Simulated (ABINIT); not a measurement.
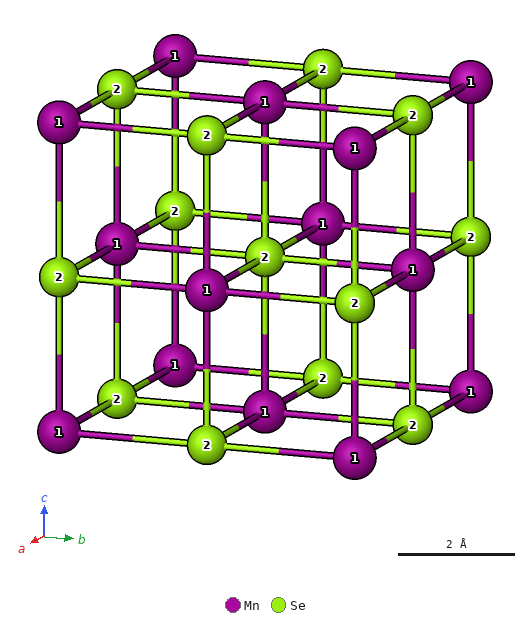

Figure 1. The structure as given in the input (ball-and-stick view of the cell 4 times as large as that of the calculation, set on its symmetry axes, seen slightly off an axis; atoms are numbered from 1 in the order of the input). Near neighbours in the crystal (not all of them lie inside the picture): Mn has 6 Se at 2.75 Å; Se has 6 Mn at 2.75 Å.

## MnSe: hubbard response calculation (part 1 of 3)

The run: hubbard response calculation of MnSe (2 atoms in the cell). Method and program: Kohn-Sham DFT of a periodic cell, BLYP, DFT+U, unnamed-code PAW PBE default generated set, frozen core, spin-polarised (ABINIT 10.8.3).

The structure derives from a Materials Project entry.

**Output**
```
.Version 10.8.3 of ABINIT
 DATASET    1 : space group P1 (#  1); Bravais aP (primitive triclinic)
================================================================================
 Values of the parameters that define the memory need for DATASET  1.
     intxc =       0    ionmov =       0      iscf =      17    lmnmax =      31
     lnmax =       9     mgfft =      27  mpssoang =       4    mqgrid =    3001
     natom =       2  nloc_mem =       2    nspden =       2   nspinor =       1
    nsppol =       2      nsym =       1    n1xccc =       1    ntypat =       2
    occopt =       3   xclevel =       2
       mpw =         833          nfft =       19683          nkpt =          36
 PAW method is used; the additional fine FFT grid is defined by:
   mgfftf=        40    nfftf =     64000
================================================================================
================================================================================

 DATASET    2 : space group P1 (#  1); Bravais aP (primitive triclinic)
================================================================================
 Values of the parameters that define the memory need for DATASET  2.
     intxc =       0    ionmov =       0      iscf =      17    lmnmax =      31
     lnmax =       9     mgfft =      27  mpssoang =       4    mqgrid =    3001
     natom =       2  nloc_mem =       2    nspden =       2   nspinor =       1
    nsppol =       2      nsym =       1    n1xccc =       1    ntypat =       2
    occopt =       3   xclevel =       2
       mpw =         833          nfft =       19683          nkpt =          36
 PAW method is used; the additional fine FFT grid is defined by:
   mgfftf=        40    nfftf =     64000
================================================================================
================================================================================

 DATASET    3 : space group P1 (#  1); Bravais aP (primitive triclinic)
================================================================================
 Values of the parameters that define the memory need for DATASET  3.
     intxc =       0    ionmov =       0      iscf =      17    lmnmax =      31
     lnmax =       9     mgfft =      27  mpssoang =       4    mqgrid =    3001
     natom =       2  nloc_mem =       2    nspden =       2   nspinor =       1
    nsppol =       2      nsym =       1    n1xccc =       1    ntypat =       2
    occopt =       3   xclevel =       2
       mpw =         833          nfft =       19683          nkpt =          36
 PAW method is used; the additional fine FFT grid is defined by:
   mgfftf=        40    nfftf =     64000
================================================================================
================================================================================

--------------------------------------------------------------------------------
------------- Echo of variables that govern the present computation ------------
--------------------------------------------------------------------------------
 -outvars: echo values of preprocessed input variables --------
            acell      1.0000000000E+00  1.0000000000E+00  1.0000000000E+00 Bohr
              amu      5.49380500E+01  7.89600000E+01
         atvshift1      -0.00367   -0.00367   -0.00367   -0.00367   -0.00367
                        -0.00367   -0.00367   -0.00367   -0.00367   -0.00367
                         0.00000    0.00000    0.00000    0.00000    0.00000
                         0.00000    0.00000    0.00000    0.00000    0.00000
         atvshift2       0.00184    0.00184    0.00184    0.00184    0.00184
                         0.00184    0.00184    0.00184    0.00184    0.00184
                         0.00000    0.00000    0.00000    0.00000    0.00000
                         0.00000    0.00000    0.00000    0.00000    0.00000
         atvshift3       0.00367    0.00367    0.00367    0.00367    0.00367
                         0.00367    0.00367    0.00367    0.00367    0.00367
                         0.00000    0.00000    0.00000    0.00000    0.00000
                         0.00000    0.00000    0.00000    0.00000    0.00000
          chkprim           0
      chksymtnons           0
           diemix      4.50000000E-01
        dmatpuopt           3
             ecut      1.54000000E+01 Hartree
           ecutsm      5.00000000E-01 Hartree
           irdwfk           1
              ixc     -106131
           jdtset        1    2    3
           kptopt           2
         kptrlatt        4    0    0      0    4    0      0    0    4
          kptrlen      2.94136133E+01
            lpawu           2      -1
         macro_uj        1
            natom           2
            nband          21
        natvshift        5
           ndtset           3
            ngfft          27      27      27
          ngfftdg          40      40      40
             nkpt          36
           nspden           2
           nsppol           2
            nstep         120
             nsym           1
           ntypat           2
           occopt           3
        pawecutdg      3.08000000E+01 Hartree
           pawujv1    -3.6749322176E-03 Hartree
           pawujv2     1.8374661088E-03 Hartree
           pawujv3     3.6749322176E-03 Hartree
         pawxcdev           0
           prtden           0
        prtebands           0
           prteig           0
            prtwf           0
            rprim      0.0000000000E+00  5.1996413551E+00  5.1996413551E+00
                       5.1996413551E+00  0.0000000000E+00  5.1996413551E+00
                       5.1996413551E+00  5.1996413551E+00  0.0000000000E+00
          spgroup           1
           spinat      0.0000000000E+00  0.0000000000E+00  4.0000000000E+00
                       0.0000000000E+00  0.0000000000E+00  0.0000000000E+00
           tolsym      1.00000000E-06
           tolvrs      1.00000000E-09
           tsmear      1.83746611E-03 Hartree
            typat      1  2
          usepawu           1
           useylm           1
           xangst      0.0000000000E+00  0.0000000000E+00  0.0000000000E+00
                       2.7515317081E+00  2.7515317081E+00  2.7515317081E+00
            xcart      0.0000000000E+00  0.0000000000E+00  0.0000000000E+00
                       5.1996413551E+00  5.1996413551E+00  5.1996413551E+00
             xred      0.0000000000E+00  0.0000000000E+00  0.0000000000E+00
                       5.0000000000E-01  5.0000000000E-01  5.0000000000E-01
            znucl       25.00000   34.00000

================================================================================

 chkinp: Checking input parameters for consistency, jdtset=   1.

 chkinp: Checking input parameters for consistency, jdtset=   2.

 chkinp: Checking input parameters for consistency, jdtset=   3.

================================================================================
== DATASET  1 ==================================================================

--- !DatasetInfo
iteration_state: {dtset: 1, }
dimensions: {natom: 2, nkpt: 36, mband: 21, nsppol: 2, nspinor: 1, nspden: 2, mpw: 833, }
cutoff_energies: {ecut:  15.4, pawecutdg:  30.8, }
electrons: {nelect:   3.10000000E+01, charge:   0.00000000E+00, occopt:   3.00000000E+00, tsmear:   1.83746611E-03, }
meta: {optdriver: 0, ionmov: 0, optcell: 0, iscf: 17, paral_kgb: 0, }
...

 Real(R)+Recip(G) space primitive vectors, cartesian coordinates (Bohr,Bohr^-1):
 R(1)=  0.0000000  5.1996414  5.1996414  G(1)= -0.0961605  0.0961605  0.0961605
 R(2)=  5.1996414  0.0000000  5.1996414  G(2)=  0.0961605 -0.0961605  0.0961605
 R(3)=  5.1996414  5.1996414  0.0000000  G(3)=  0.0961605  0.0961605 -0.0961605
 Unit cell volume ucvol=  2.8115782E+02 bohr^3
 Angles (23,13,12)=  6.00000000E+01  6.00000000E+01  6.00000000E+01 degrees

 Coarse grid specifications (used for wave-functions):

 getcut: wavevector=  0.0000  0.0000  0.0000  ngfft=  27  27  27
         ecut(hartree)=     15.400   => boxcut(ratio)=   2.00448

 Fine grid specifications (used for densities):

 getcut: wavevector=  0.0000  0.0000  0.0000  ngfft=  40  40  40
         ecut(hartree)=     30.800   => boxcut(ratio)=   2.17736

--- Pseudopotential description ------------------------------------------------
- pspini: atom type   1  psp file is ./Mn.GGA_PBE-dft.xml
 Pseudopotential format is: paw10
 basis_size (lnmax)=  9 (lmn_size= 31), orbitals=   0   0   0   1   1   2   2   2   3
 Spheres core radius: rc_sph= 2.63805767
 Shapefunction is NUMERIC type: directly read from atomic data file
 Radius for shape functions =  2.63805767
 Compensation charge density is not taken into account in XC energy/potential

- pspini: atom type   2  psp file is ./Se.GGA_PBE-dft.xml
 Pseudopotential format is: paw10
 basis_size (lnmax)=  8 (lmn_size= 30), orbitals=   0   0   1   1   2   2   2   3
 Spheres core radius: rc_sph= 2.63805767
 Shapefunction is NUMERIC type: directly read from atomic data file
 Radius for shape functions =  2.63805767
 Compensation charge density is not taken into account in XC energy/potential

   2.02810112E+03                                ecore*ucvol(ha*bohr**3)
--------------------------------------------------------------------------------

-inwffil : will read wavefunctions from disk file runi_DS1_WFK

 ******************************************
 DFT+U Method used: FLL
 ******************************************

================================================================================

--- !BeginCycle
iteration_state: {dtset: 1, }
solver: {iscf: 17, nstep: 120, nline: 4, wfoptalg: 10, }
tolerances: {tolvrs: 1.00E-09, }
...

     iter   Etot(hartree)      deltaE(h)  residm     nres2   difmagsph maxmagsph
 ETOT  1  -238.83158993869    -2.388E+02 5.193E-04 1.184E-02 4.249E+00 4.249E+00
 ETOT  2  -238.83156674429     2.319E-05 6.783E-04 6.783E-03 1.450E-02 4.263E+00
 ETOT  3  -238.83156398442     2.760E-06 3.019E-04 8.088E-04 5.705E-03 4.257E+00
 ETOT  4  -238.83156487920    -8.948E-07 1.021E-03 1.027E-04 3.233E-04 4.257E+00
 ETOT  5  -238.83156536976    -4.906E-07 2.195E-04 2.959E-05 9.853E-04 4.256E+00
 ETOT  6  -238.83156567882    -3.091E-07 1.269E-03 3.540E-06 5.104E-04 4.256E+00
 ETOT  7  -238.83156572541    -4.659E-08 2.660E-04 1.786E-06 4.252E-04 4.256E+00
 ETOT  8  -238.83156573381    -8.394E-09 1.468E-03 2.295E-07 9.513E-05 4.256E+00
 ETOT  9  -238.83156573493    -1.126E-09 2.862E-04 5.534E-08 2.435E-05 4.256E+00
 ETOT 10  -238.83156573520    -2.646E-10 1.516E-03 5.835E-08 3.994E-05 4.256E+00
 ETOT 11  -238.83156573511     9.061E-11 2.739E-04 3.363E-09 4.466E-06 4.256E+00
 ETOT 12  -238.83156573512    -1.620E-11 1.394E-03 3.481E-10 6.159E-06 4.256E+00

 At SCF step   12       nres2   =  3.48E-10 < tolvrs=  1.00E-09 =>converged.

 Cartesian components of stress tensor (hartree/bohr^3)
  sigma(1 1)=  3.18995648E-05  sigma(3 2)=  5.93830616E-11
  sigma(2 2)=  3.18995934E-05  sigma(3 1)=  3.26059127E-11
  sigma(3 3)=  3.18995762E-05  sigma(2 1)=  3.04038387E-12

--- !ResultsGS
iteration_state: {dtset: 1, }
comment   : Summary of ground state results
lattice_vectors:
- [  0.0000000,   5.1996414,   5.1996414, ]
- [  5.1996414,   0.0000000,   5.1996414, ]
- [  5.1996414,   5.1996414,   0.0000000, ]
lattice_lengths: [   7.35340,    7.35340,    7.35340, ]
lattice_angles: [ 60.000,  60.000,  60.000, ] # degrees, (23, 13, 12)
lattice_volume:   2.8115782E+02
convergence: {deltae: -1.620E-11, res2:  3.481E-10, residm:  1.394E-03, diffor: null, }
etotal    :  -2.38831566E+02
entropy   :   0.00000000E+00
fermie    :   1.75885153E-01
cartesian_stress_tensor: # hartree/bohr^3
- [  3.18995648E-05,   3.04038387E-12,   3.26059127E-11, ]
- [  3.04038387E-12,   3.18995934E-05,   5.93830616E-11, ]
- [  3.26059127E-11,   5.93830616E-11,   3.18995762E-05, ]
pressure_GPa:  -9.3852E-01
xred      :
- [  0.0000E+00,   0.0000E+00,   0.0000E+00, Mn]
- [  5.0000E-01,   5.0000E-01,   5.0000E-01, Se]
cartesian_forces: # hartree/bohr
- [  4.38684715E-08,   5.99649031E-10,   2.05511476E-08, ]
- [ -4.38684715E-08,  -5.99649031E-10,  -2.05511476E-08, ]
force_length_stats: {min:   4.84474151E-08, max:   4.84474151E-08, mean:   4.84474151E-08, }
...

 Integrated electronic and magnetization densities in atomic spheres:
 ------------------------------------------------------------------------------------------------------------
 Radius=ratsph(iatom), smearing ratsm=  0.0000. Diff(up-dn)=approximate z local magnetic moment.
    Atom    Radius    up_density   dn_density  Total(up+dn)  Diff(up-dn)
    1 Mn   2.63806     9.087590     4.831995     13.919585     4.255595
    2 Se   2.63806     7.675674     7.552654     15.228328     0.123020
 ------------------------------------------------------------------------------------------------------------
  Sum:                16.763264    12.384649     29.147913     4.378615
 Total magnetization (from the atomic spheres):                4.378615
 Total magnetization (exact up - dn):                          4.502813

 ---------- DFT+U DATA ---------------------------------------------------

 ====== For Atom     1, occupations for correlated orbitals. lpawu =   2

 Atom   1. Occ. for lpawu and for spin  1 =   4.66459
 Atom   1. Occ. for lpawu and for spin  2 =   0.50143
 => On atom   1,  local Mag. for lpawu is       -4.163153

 == Occupation matrix for correlated orbitals:

 Occupation matrix for spin  1
     0.94689   -0.00000   -0.00000   -0.00000   -0.00000
    -0.00000    0.94689   -0.00000    0.00000    0.00000
    -0.00000   -0.00000    0.91196   -0.00000   -0.00000
    -0.00000    0.00000   -0.00000    0.94689   -0.00000
    -0.00000    0.00000   -0.00000   -0.00000    0.91196

 Occupation matrix for spin  2
     0.08049    0.00000   -0.00000    0.00000    0.00000
     0.00000    0.08049   -0.00000   -0.00000    0.00000
    -0.00000   -0.00000    0.12998   -0.00000    0.00000
     0.00000   -0.00000   -0.00000    0.08049   -0.00000
     0.00000    0.00000    0.00000   -0.00000    0.12998

 ---------- calculate U, (J) start ----------

 All pawujat  ok and equal to   1
 macro_uj=1 and nspden=2: standard determination of Hubbard U-parameter

*********************************************************************
************************  Linear Response U  ************************

 Info printed for perturbed atom:    1

  Perturbations           Occupations
 --------------- -----------------------------
    alpha [eV]     Unscreened      Screened
 --------------- -----------------------------
   0.0000000000   5.1500774366   5.1500774366
  -0.1000000000   5.1632506048   5.1660207780

                    Scalar response functions:
                    Chi0 [eV^-1]:     -0.29274
                    Chi [eV^-1]:      -0.15943
```

The ABINIT run behind this (2 atoms in its input) needed 7.7 min (wall time) on one thread of Arm Neoverse V1. The host was shared with other jobs, which can slow a run.
